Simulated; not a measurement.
# Al8SiP8: geometry relaxation (part 1 of 3)

System: Al8SiP8 (slab, 17 atoms in the cell).
Method: DFT PBE, scalar-relativistic, plane waves, PAW, PAW set soft_1, spin-polarised.

The structure derives from an entry of the Crystallography Open Database. The input holds or restrains some coordinates. Figures and captions count atoms from 1; the log counts them from 0 in places.

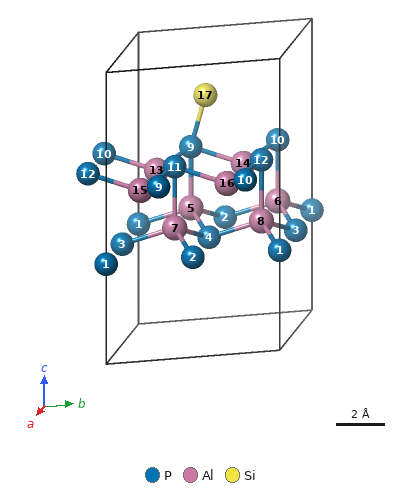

**Figure 1.** The starting structure (ball-and-stick view of the cell of the calculation, with the vacuum cut short, seen slightly off an axis; bonded neighbours outside the cell are drawn too; atoms are numbered from 1 in the order of the input).

Results in brief

| quantity | value |
| --- | --- |
| outcome | converged under the restraints of the input |
| electrons treated | 68 |
| free energy | −10981.6507 eV |
| work function, top face | 4.56 eV |
| work function, bottom face | 5.54 eV |
| Fermi energy | −1.203 eV |
| gap on the k-point mesh | none (metallic) |
| net moment of the cell | 1.93 μB |
| integrated absolute moment | 2.02 μB |
| final volume | 994.74 Å³ |
| work function (upper face) | 4.56 eV |
| largest force (length of the vector) at the end, held atoms and coordinates included | 1.023 eV/Å |
| hardware | 1 thread of Intel Xeon @ 2.50GHz (Skylake/Cascade Lake), 32 GiB of memory available, shared host |
| wall time | 13 min |
| peak memory | 2.1 GiB |

Input file
```yaml
crystal:
  lattice:
    - [7.7873963367, 0.0, 0.0]
    - [-3.8936981683, 6.7440830569, 0.0]
    - [0.0, 0.0, 18.940711051]
  atoms:
    - { symbol: P, position: [0.0, 0.0, 0.2111853134] }
    - { symbol: P, position: [0.0, 0.5, 0.2111853134] }
    - { symbol: P, position: [0.5, 0.0, 0.2111853134] }
    - { symbol: P, position: [0.5, 0.5, 0.2111853134] }
    - { symbol: Al, position: [0.1666666667, 0.3333333333, 0.2531477195] }
    - { symbol: Al, position: [0.1666666667, 0.8333333333, 0.2531477195] }
    - { symbol: Al, position: [0.6666666667, 0.3333333333, 0.2531477195] }
    - { symbol: Al, position: [0.6666666667, 0.8333333333, 0.2531477195] }
    - { symbol: P, position: [0.1666666667, 0.3333333333, 0.3928422239] }
    - { symbol: P, position: [0.1666666667, 0.8333333333, 0.3928422239] }
    - { symbol: P, position: [0.6666666667, 0.3333333333, 0.3928422239] }
    - { symbol: P, position: [0.6666666667, 0.8333333333, 0.3928422239] }
    - { symbol: Al, position: [0.3333333333, 0.1666666667, 0.3592872424] }
    - { symbol: Al, position: [0.3333333333, 0.6666666667, 0.3592872424] }
    - { symbol: Al, position: [0.8333333333, 0.1666666667, 0.3592872424] }
    - { symbol: Al, position: [0.8333333333, 0.6666666667, 0.3592872424] }
    - { symbol: Si, position: [0.1666666667, 0.4166666667, 0.5082158204], spin: 2.0 }
basis:
  ecutwfc: 420
kpoints:
  mp_grid: { grid: [6, 6, 1] }
hamiltonian:
  xc: pbe
  pseudopotentials: { kind: paw, paw: { folder: soft_1 } }
scf:
  occupations: { method: gaussian, width: 0.05 }
output:
  forces: true
  eigenvalues: true
  populations: true
magnetization:
  spin_polarized: true
relax:
  adjacent_minimum: "off"
  f_tol: 0.025
  max_steps: 16
  constraints:
    - { sites: [0, 1, 2, 3, 4, 5, 6, 7, 8, 9, 10, 11, 12, 13, 14, 15] }
    - { sites: [16], fix: xy }
efield:
  axis: 3
  dipole_correction: true
  ramp_width: 0.04
```

Run as:
```bash
dft run input.yaml --threads 1 --pin off --max-ram 3072MiB --backend cpu --events-out ev --progress --plain --runs-dir out
```

The program's output
```
Engine: dft, x86_64-unknown-linux-gnu
Pseudopotentials: kind: paw
Pseudopotential: P, paw, valence charge 5, recommended cutoff 420 eV (normal), [file]
Pseudopotential: Al, paw, valence charge 3, recommended cutoff 420 eV (normal), [file]
Pseudopotential: Si, paw, valence charge 4, recommended cutoff 420 eV (normal), [file]
Functional definition: PBE
  parameter kappa = 0.804
  parameter beta = 0.06672455060314922
  exchange = pbe_x(kappa = kappa, mu = beta*pi^2/3)
  correlation = pbe_c(beta = beta)
Crystal: 17 atoms, lattice volume = 994.744 Å³
Basis set: ecut = 420 eV, 19305 PW (Γ), exchange–correlation on 108×108×256 points (8 copies of the dense FFT grid, shifted against one another)
Bands: 52, of which v1, the nominal top of the filled ones, is band 34 counted from 1 (33 counted from 0)
Symmetry: 1 space group operations
k-points: 20 of 36 (time reversal used)
Non-local potential: P, projectors of the file, l = 0: 2, l = 1: 2, l = 2: 1
Non-local potential: Al, projectors of the file, l = 0: 2, l = 1: 2, l = 2: 1
Non-local potential: Si, projectors of the file, l = 0: 2, l = 1: 2, l = 2: 1
PAW form: soft (Blöchl's): semilocal exchange-correlation on the pseudo side does not see the compensation charge
PAW one-centre angular grid: P, 110 points (default); XC on 64 Gauss nodes
PAW one-centre angular grid: Al, 110 points (default); XC on 64 Gauss nodes
PAW one-centre angular grid: Si, 110 points (default); XC on 64 Gauss nodes
Initial density: superposition of atomic densities (neutral atoms: chi_scale 0, normalization atom)
Starting moments: Σ|m| = 2 μB on 1 of 17 sites
Initial wavefunctions: pseudopotential atomic-orbital guess
Functional: x = pbe(κ = 0.804, μ = 0.2195149727645171), c = pbe(β = 0.06672455060314922)
SCF iter   1: F=—  HF=-10985.087191 eV  |F-HF|=—  |Δ(HF+E_count)|=         —  Δρ=1.47e-2 (↑1.47e-2 ↓1.30e-2)  dr2=1.92e1  dr2_m=2.27e-1  M=1.074 μB ∫|m|=1.136 μB  β_m=0.30  ethr=3.10e-3  p=-0.000 e·Å  D=-1.18e-8 V/Å  ΔV_dip=0.00 eV  dr2_dipole=3.97e0  V_vac-E_F(+/−)=5.94/5.94 eV  ⟨swp⟩=9.4  Hψ=12726  notcnv=0  defer=107
efield: sawtooth ramp at fractional position 0.8397 (placed from the atoms, in the widest stretch of the axis that holds none; the zero of the levels goes with the place), width 0.0400; the density the first Hamiltonian is built on has a dipole p = -0.000 e·Å; the dipole correction subtracts the counter field D = -1.18e-8 V/Å, which shifts the + side's vacuum level by +0.00 eV against the − side's; the planar-averaged density in the ramp window peaks in size at 4.7e-8 e/Å³
preconditioner: auto → LDOS  [metal: Δε(μ)=0.017 eV  Ē_g=8.053 eV  σ=0.050 eV  W_gap=0.19  n_scr=82 (ndim 8)  ℏωp=9.7 eV  f_vac=0.538  D(μ)=7.10/eV (n_scr^D=24)]
spin=Collinear: LDOS preconditioning applied to the charge; magnetization (m = ρ↑ − ρ↓) channel mixes plain (no charge-response kernel on spin).
SCF iter   2: F=—  HF=-10983.233343 eV  |F-HF|=—  |Δ(HF+E_count)|=    1.85e0  Δρ=1.01e-2 (↑1.01e-2 ↓8.87e-3)  dr2=9.63e0  dr2_m=9.64e-2  M=1.253 μB ∫|m|=1.300 μB  β_m=0.30  ethr=3.10e-3  p=0.075 e·Å  D=1.37e-2 V/Å  ΔV_dip=-0.26 eV  dr2_dipole=2.21e0  V_vac-E_F(+/−)=5.41/5.67 eV  ⟨swp⟩=3.0  Hψ=3854  notcnv=0  defer=472  κ⁻¹=1.0e0(r=1)
SCF iter   3: F=—  HF=-10981.673571 eV  |F-HF|=—  |Δ(HF+E_count)|=    1.56e0  Δρ=3.57e-3 (↑3.32e-3 ↓3.57e-3)  dr2=7.16e-1  dr2_m=1.99e-2  M=1.859 μB ∫|m|=1.907 μB  β_m=0.30  ethr=3.10e-3  p=0.272 e·Å  D=4.94e-2 V/Å  ΔV_dip=-0.94 eV  dr2_dipole=1.08e-3  V_vac-E_F(+/−)=4.44/5.38 eV  ⟨swp⟩=4.3  Hψ=3805  notcnv=0  defer=463  κ⁻¹=8.6e-3(r=2)
SCF iter   4: F=—  HF=-10981.607718 eV  |F-HF|=—  |Δ(HF+E_count)|=   6.59e-2  Δρ=2.25e-3 (↑1.96e-3 ↓2.25e-3)  dr2=1.83e-1  dr2_m=1.22e-2  M=1.834 μB ∫|m|=1.880 μB  β_m=0.30  ethr=1.05e-3  p=0.281 e·Å  D=5.11e-2 V/Å  ΔV_dip=-0.97 eV  dr2_dipole=4.08e-3  V_vac-E_F(+/−)=4.55/5.52 eV  ⟨swp⟩=3.2  Hψ=3225  notcnv=0  defer=459  κ⁻¹=7.2e-3(r=3)
SCF iter   5: F=—  HF=-10981.613291 eV  |F-HF|=—  |Δ(HF+E_count)|=   5.57e-3  Δρ=1.31e-3 (↑1.11e-3 ↓1.31e-3)  dr2=3.44e-2  dr2_m=7.87e-3  M=1.863 μB ∫|m|=1.913 μB  β_m=0.30  ethr=2.69e-4  p=0.294 e·Å  D=5.35e-2 V/Å  ΔV_dip=-1.01 eV  dr2_dipole=3.63e-5  V_vac-E_F(+/−)=4.54/5.56 eV  ⟨swp⟩=2.9  Hψ=3104  notcnv=0  defer=459  κ⁻¹=6.6e-4(r=4)
SCF iter   6: F=—  HF=-10981.627622 eV  |F-HF|=—  |Δ(HF+E_count)|=   1.43e-2  Δρ=8.34e-4 (↑8.24e-4 ↓8.34e-4)  dr2=1.69e-2  dr2_m=5.19e-3  M=1.895 μB ∫|m|=1.948 μB  β_m=1.00  ethr=5.05e-5  p=0.291 e·Å  D=5.30e-2 V/Å  ΔV_dip=-1.00 eV  dr2_dipole=1.33e-3  V_vac-E_F(+/−)=4.52/5.52 eV  ⟨swp⟩=2.0  Hψ=2949  notcnv=0  defer=459  κ⁻¹=6.0e-5(r=5)
SCF iter   7: F=—  HF=-10981.647644 eV  |F-HF|=—  |Δ(HF+E_count)|=   2.00e-2  Δρ=3.97e-4 (↑3.97e-4 ↓2.98e-4)  dr2=8.37e-3  dr2_m=7.02e-4  M=1.929 μB ∫|m|=2.001 μB  β_m=0.30  ethr=2.48e-5  p=0.292 e·Å  D=5.31e-2 V/Å  ΔV_dip=-1.01 eV  dr2_dipole=1.90e-3  V_vac-E_F(+/−)=4.55/5.56 eV  ⟨swp⟩=2.4  Hψ=3238  notcnv=0  defer=459  κ⁻¹=2.7e-5(r=6)
SCF iter   8: F=—  HF=-10981.648430 eV  |F-HF|=—  |Δ(HF+E_count)|=   7.86e-4  Δρ=3.05e-4 (↑3.05e-4 ↓2.44e-4)  dr2=5.37e-3  dr2_m=4.24e-4  M=1.929 μB ∫|m|=2.003 μB  β_m=1.20  ethr=1.23e-5  p=0.288 e·Å  D=5.24e-2 V/Å  ΔV_dip=-0.99 eV  dr2_dipole=8.06e-4  V_vac-E_F(+/−)=4.55/5.55 eV  ⟨swp⟩=1.0  Hψ=2088  notcnv=0  defer=459
Mixer restart at iter 8: flushing history
spin-set hold released at iteration 8 (site moments contracting): the magnetisation degrees of freedom join the quasi-Newton model from the next iteration; the mixer history was flushed
SCF iter   9: F=—  HF=-10981.649719 eV  |F-HF|=—  |Δ(HF+E_count)|=   1.29e-3  Δρ=1.59e-4 (↑1.59e-4 ↓1.38e-4)  dr2=3.43e-3  dr2_m=3.02e-5  M=1.938 μB ∫|m|=2.023 μB  β_m=0.42  ethr=7.89e-6  p=0.287 e·Å  D=5.21e-2 V/Å  ΔV_dip=-0.99 eV  dr2_dipole=6.87e-4  V_vac-E_F(+/−)=4.57/5.55 eV  ⟨swp⟩=2.1  Hψ=2600  notcnv=0  defer=459
density mixer auto → msr1: a metal under ldos (density of states about μ 0.46 of a free-electron gas's, 82 screened modes)
SCF iter  10: F=—  HF=-10981.648922 eV  |F-HF|=—  |Δ(HF+E_count)|=   7.97e-4  Δρ=1.45e-4 (↑7.83e-5 ↓1.45e-4)  dr2=6.96e-4  dr2_m=7.74e-5  M=1.940 μB ∫|m|=2.033 μB  β_m=0.58  ethr=5.04e-6  p=0.282 e·Å  D=5.12e-2 V/Å  ΔV_dip=-0.97 eV  dr2_dipole=5.96e-5  V_vac-E_F(+/−)=4.58/5.55 eV  ⟨swp⟩=2.0  Hψ=2623  notcnv=0  defer=459
SCF iter  11: F=—  HF=-10981.649351 eV  |F-HF|=—  |Δ(HF+E_count)|=   4.30e-4  Δρ=7.81e-5 (↑7.01e-5 ↓7.81e-5)  dr2=2.38e-4  dr2_m=4.06e-5  M=1.934 μB ∫|m|=2.022 μB  β_m=0.54  ethr=1.02e-6  p=0.283 e·Å  D=5.15e-2 V/Å  ΔV_dip=-0.98 eV  dr2_dipole=1.99e-5  V_vac-E_F(+/−)=4.57/5.55 eV  ⟨swp⟩=2.0  Hψ=2848  notcnv=0  defer=459
SCF iter  12: F=—  HF=-10981.649523 eV  |F-HF|=—  |Δ(HF+E_count)|=   1.72e-4  Δρ=3.33e-5 (↑3.33e-5 ↓2.41e-5)  dr2=6.10e-5  dr2_m=6.04e-6  M=1.929 μB ∫|m|=2.014 μB  β_m=0.59  ethr=3.49e-7  p=0.282 e·Å  D=5.13e-2 V/Å  ΔV_dip=-0.97 eV  dr2_dipole=2.84e-5  V_vac-E_F(+/−)=4.57/5.54 eV  ⟨swp⟩=3.0  Hψ=3426  notcnv=0  defer=459
SCF iter  13: F=—  HF=-10981.649535 eV  |F-HF|=—  |Δ(HF+E_count)|=   1.17e-5  Δρ=1.69e-5 (↑1.69e-5 ↓1.44e-5)  dr2=6.71e-6  dr2_m=1.59e-6  M=1.930 μB ∫|m|=2.014 μB  β_m=0.63  ethr=2.30e-8  p=0.283 e·Å  D=5.15e-2 V/Å  ΔV_dip=-0.98 eV  dr2_dipole=2.13e-8  V_vac-E_F(+/−)=4.56/5.54 eV  ⟨swp⟩=19.2  Hψ=16930  notcnv=0
SCF iter  14: F=—  HF=-10981.649542 eV  |F-HF|=—  |Δ(HF+E_count)|=   7.53e-6  Δρ=5.94e-6 (↑5.94e-6 ↓3.68e-6)  dr2=1.41e-6  dr2_m=1.50e-7  M=1.930 μB ∫|m|=2.015 μB  β_m=0.63  ethr=9.86e-9  p=0.284 e·Å  D=5.16e-2 V/Å  ΔV_dip=-0.98 eV  dr2_dipole=3.90e-7  V_vac-E_F(+/−)=4.56/5.54 eV  ⟨swp⟩=7.4  Hψ=8800  notcnv=0
SCF iter  15: F=-10981.649543 eV  HF=-10981.649543 eV  |F-HF|=6.21e-8  |Δ(HF+E_count)|=   5.74e-7  Δρ=2.17e-6 (↑2.17e-6 ↓1.69e-6)  dr2=2.38e-7  dr2_m=2.01e-8  M=1.930 μB ∫|m|=2.015 μB  ethr=2.08e-9  p=0.284 e·Å  D=5.16e-2 V/Å  ΔV_dip=-0.98 eV  dr2_dipole=2.09e-8  V_vac-E_F(+/−)=4.56/5.54 eV  ⟨swp⟩=5.0  Hψ=6101  notcnv=0
SCF 1 converged in 15 iterations: F = -10981.649543 eV  dr2 = 2.38e-7
  greatest PAW one-centre occupation: 0.799 electrons in one spin orbital (limit 2), on the P atom at site 0 (counted from 0), in its partial waves of l = 0
relax step   1: F+E_penalty+E_count = -10981.64954294 eV  Δ(F+E_penalty+E_count) = +0.000e0 eV  max|allowed force component| = 1.264e-1 eV/Å  Δτ_max = 0.0000 Å  (15 SCF iters, dr2 threshold 1.56e-5 eV, accepted)
Initial density: handed on by an earlier stage of this run
Starting moments: Σ|m| = 2 μB on 1 of 17 sites; this step starts from the density that it was given
Initial wavefunctions: those handed on with the density
iter 1 solved again at ethr=2.95e-7 eV; its pass at ethr=3.10e-3 eV (dr2=2.00e-4 eV) is discarded
SCF iter   1: F=—  HF=-10981.650403 eV  |F-HF|=—  |Δ(HF+E_count)|=         —  Δρ=7.56e-5 (↑5.08e-5 ↓7.56e-5)  dr2=2.45e-4  dr2_m=1.69e-5  M=1.930 μB ∫|m|=2.016 μB  β_m=1.20  ethr=2.95e-7  p=0.284 e·Å  D=5.16e-2 V/Å  ΔV_dip=-0.98 eV  dr2_dipole=3.74e-5  V_vac-E_F(+/−)=4.56/5.54 eV  ⟨swp⟩=2.6  Hψ=6447  notcnv=0  defer=95
efield: sawtooth ramp at fractional position 0.8397 (handed on by an earlier solve), width 0.0400; the density the first Hamiltonian is built on has a dipole p = 0.284 e·Å; the dipole correction subtracts the counter field D = 5.16e-2 V/Å, which shifts the + side's vacuum level by -0.98 eV against the − side's; the planar-averaged density in the ramp window peaks in size at 3.5e-7 e/Å³
preconditioner: auto → LDOS  [metal: Δε(μ)=0.051 eV  Ē_g=7.656 eV  σ=0.050 eV  W_gap=0.46  n_scr=82 (ndim 8)  ℏωp=9.7 eV  f_vac=0.558  D(μ)=2.27/eV (n_scr^D=2)]
spin=Collinear: LDOS preconditioning applied to the charge; magnetization (m = ρ↑ − ρ↓) channel mixes plain (no charge-response kernel on spin).
SCF iter   2: F=—  HF=-10981.650433 eV  |F-HF|=—  |Δ(HF+E_count)|=   2.99e-5  Δρ=3.03e-5 (↑2.84e-5 ↓3.03e-5)  dr2=3.82e-5  dr2_m=1.50e-6  M=1.928 μB ∫|m|=2.014 μB  β_m=0.37  ethr=2.95e-7  p=0.283 e·Å  D=5.15e-2 V/Å  ΔV_dip=-0.98 eV  dr2_dipole=7.19e-7  V_vac-E_F(+/−)=4.56/5.54 eV  ⟨swp⟩=2.0  Hψ=2730  notcnv=0  defer=95
density mixer auto → msr1: a metal under ldos (density of states about μ 0.46 of a free-electron gas's, 82 screened modes)
SCF iter   3: F=—  HF=-10981.650424 eV  |F-HF|=—  |Δ(HF+E_count)|=   9.16e-6  Δρ=2.09e-5 (↑2.09e-5 ↓1.61e-5)  dr2=6.80e-6  dr2_m=2.08e-6  M=1.927 μB ∫|m|=2.013 μB  β_m=0.59  ethr=5.62e-8  p=0.283 e·Å  D=5.15e-2 V/Å  ΔV_dip=-0.98 eV  dr2_dipole=4.97e-7  V_vac-E_F(+/−)=4.56/5.54 eV  ⟨swp⟩=2.0  Hψ=2935  notcnv=0  defer=95
SCF iter   4: F=—  HF=-10981.650429 eV  |F-HF|=—  |Δ(HF+E_count)|=   5.06e-6  Δρ=7.94e-6 (↑7.94e-6 ↓5.13e-6)  dr2=7.72e-6  dr2_m=1.91e-7  M=1.927 μB ∫|m|=2.013 μB  β_m=0.53  ethr=1.00e-8  p=0.283 e·Å  D=5.15e-2 V/Å  ΔV_dip=-0.98 eV  dr2_dipole=3.17e-6  V_vac-E_F(+/−)=4.56/5.54 eV  ⟨swp⟩=2.0  Hψ=2997  notcnv=0  defer=95
iter 5 did not close the SCF: its close was put off for a magnetic moment that had not settled (scf_convergence_deferred on its scf_iter line)
SCF iter   5: F=-10981.650428 eV  HF=-10981.650428 eV  |F-HF|=6.08e-7  |Δ(HF+E_count)|=   4.42e-7  Δρ=4.28e-6 (↑4.28e-6 ↓2.61e-6)  dr2=9.64e-7  dr2_m=7.85e-8  M=1.927 μB ∫|m|=2.013 μB  β_m=0.73  ethr=1.47e-9  p=0.283 e·Å  D=5.15e-2 V/Å  ΔV_dip=-0.98 eV  dr2_dipole=2.17e-7  V_vac-E_F(+/−)=4.56/5.54 eV  ⟨swp⟩=10.7  Hψ=11341  notcnv=0
iter 6 did not close the SCF: its close was put off for a magnetic moment that had not settled (scf_convergence_deferred on its scf_iter line)
SCF iter   6: F=-10981.650428 eV  HF=-10981.650429 eV  |F-HF|=6.02e-7  |Δ(HF+E_count)|=   3.04e-7  Δρ=1.95e-6 (↑1.95e-6 ↓1.73e-6)  dr2=5.56e-7  dr2_m=1.29e-8  M=1.927 μB ∫|m|=2.013 μB  β_m=0.63  ethr=1.42e-9  p=0.283 e·Å  D=5.15e-2 V/Å  ΔV_dip=-0.98 eV  dr2_dipole=1.85e-7  V_vac-E_F(+/−)=4.56/5.54 eV  ⟨swp⟩=3.8  Hψ=7406  notcnv=0
SCF iter   7: F=-10981.650429 eV  HF=-10981.650429 eV  |F-HF|=7.89e-9  |Δ(HF+E_count)|=   2.18e-9  Δρ=7.12e-7 (↑6.37e-7 ↓7.12e-7)  dr2=2.99e-8  dr2_m=2.42e-9  M=1.927 μB ∫|m|=2.013 μB  ethr=8.18e-10  p=0.283 e·Å  D=5.16e-2 V/Å  ΔV_dip=-0.98 eV  dr2_dipole=7.55e-10  V_vac-E_F(+/−)=4.56/5.54 eV  ⟨swp⟩=3.6  Hψ=6740  notcnv=0
SCF 2 converged in 7 iterations: F = -10981.650429 eV  dr2 = 2.99e-8
relax step   2: F+E_penalty+E_count = -10981.65042863 eV  Δ(F+E_penalty+E_count) = -8.857e-4 eV  max|allowed force component| = 5.829e-2 eV/Å  Δτ_max = 0.0096 Å  (7 SCF iters, dr2 threshold 9.98e-7 eV, accepted)
```
